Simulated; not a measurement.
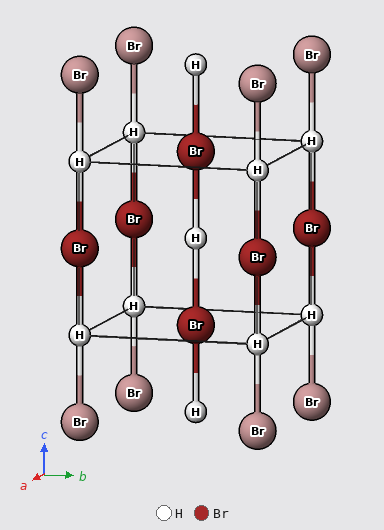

The crystal in a ball-and-stick representation, seen slightly off an axis. Atoms at the boundary of the conventional unit cell (the box) are drawn once for each face, edge or corner they touch. Every bond is drawn to its end, so some atoms lie outside the box, in fainter colours. Cell: a = 3.420 Å, b = 3.420 Å, c = 3.237 Å, α = 90.00°, β = 90.00°, γ = 90.00°.

Explain the picture.

Composition: HBr. Its lattice is body-centred tetragonal, its space group I4/mmm (No. 139). The cell comprises 2 formula units: 2 H, 2 Br. Each H atom is coordinated by two Br in a linear arrangement at about 1.6 Å. Br bonds to two H in a linear arrangement at about 1.6 Å. The bonds build HBr chains along [001].

The structure was taken from a structure as deposited in the Crystallography Open Database. It was relaxed with the program, DFT r2SCAN, scalar-relativistic, plane waves, PAW under a constraint or pressure on the cell, so some stress remains.

At this level of theory the cell isn't at rest (compressed, at 60 GPa), so its distances can differ from those at equilibrium, the more so the softer the solid.

Run time: the run behind this (2 atoms in its input) took 53 s of wall time on one thread (processor not recorded). The program was a development build.
